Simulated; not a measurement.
MgCdTe2

The calculation's input:

```
crystal:
  lattice:
    - [2.3710966102, 1.3689532662, 7.9450662578]
    - [-2.3710966102, 1.3689532662, 7.9450662578]
    - [0.0, -2.7379065323, 7.9450662578]
  atoms:
    - { symbol: Mg, position: [0.5010808877, 0.5010808877, 0.5010808877] }
    - { symbol: Cd, position: [0.9953962346, 0.9953962346, 0.9953962346] }
    - { symbol: Te, position: [0.8767538119, 0.8767538119, 0.8767538119] }
    - { symbol: Te, position: [0.3767700658, 0.3767700658, 0.3767700658] }
basis:
  ecutwfc: 420
kpoints:
  mp_grid: { grid: [9, 9, 9] }
hamiltonian:
  xc: pbe
scf:
  occupations: { method: gaussian, width: 0.02 }
output:
  forces: true
  stress: true
  eigenvalues: true
  write_density: true
  write_potential: true
  elf: true
  volumetric_format: npy
```

Launched as:

```sh
dft run input.yaml --threads 1 --pin off --max-ram 1331MiB --backend cpu --events-out ev --progress --plain --runs-dir out
```

Below, planes, directions and counts refer to the conventional cell (a = 4.74 Å, b = 4.74 Å, c = 23.84 Å, α = 90.00°, β = 90.00°, γ = 120.00°).

Space group R3m; a structure from a database of computed crystals, not necessarily the ambient phase; changed on purpose from its base cell (strained and moved within a subgroup); not relaxed (largest force 0.5 eV/Å); computed pressure about −2 GPa in this cell.

The calculation used DFT PBE, scalar-relativistic, plane waves, PAW.

Q: What will maps of the valence pseudo-density and electron localisation function show?

A: Cd–Te (2.83 Å): the density is about 0.34 e/Å³ at the midpoint; the ELF peaks at about 0.65 in the valence shell of Te, 1.2 Å from its nucleus, and is about 0.50 at the midpoint.
Mg–Te (2.96 Å): ρ is about 0.25 e/Å³ halfway, with its minimum of 0.15 e/Å³ about 1.1 Å from Mg; the ELF peaks at about 0.85 in the valence shell of Te, 1.5 Å from its nucleus, and is about 0.85 at the midpoint.

Q: Does the calculation give a band gap?

A: It is gapped, with a Kohn–Sham gap of 0.87 eV at the computed k-points, an upper bound to the gap of this method.

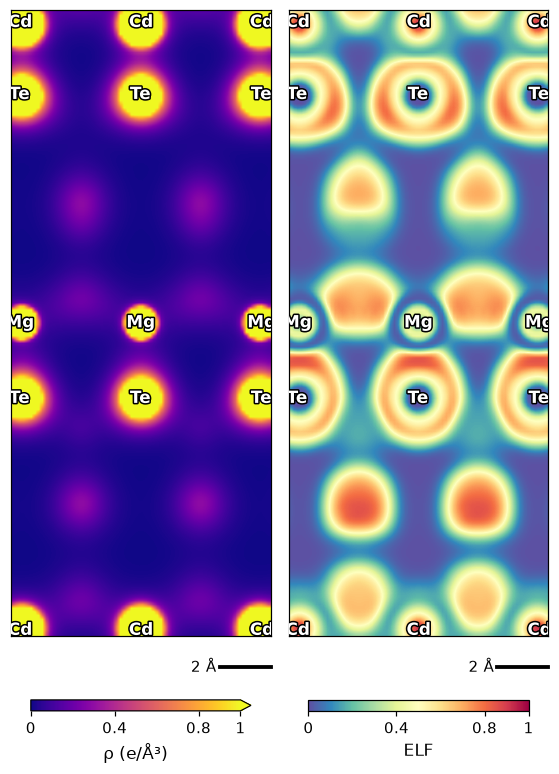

Computed valence pseudo-density and electron localisation function on the (010) plane of the conventional cell, in this order. 

The density is the valence pseudo-density of a PAW calculation; it isn't the true density close to the nuclei.

The PBE single point behind this (4 atoms in its input) needed 23 s of wall time on one thread (processor not recorded). The program was a development build.
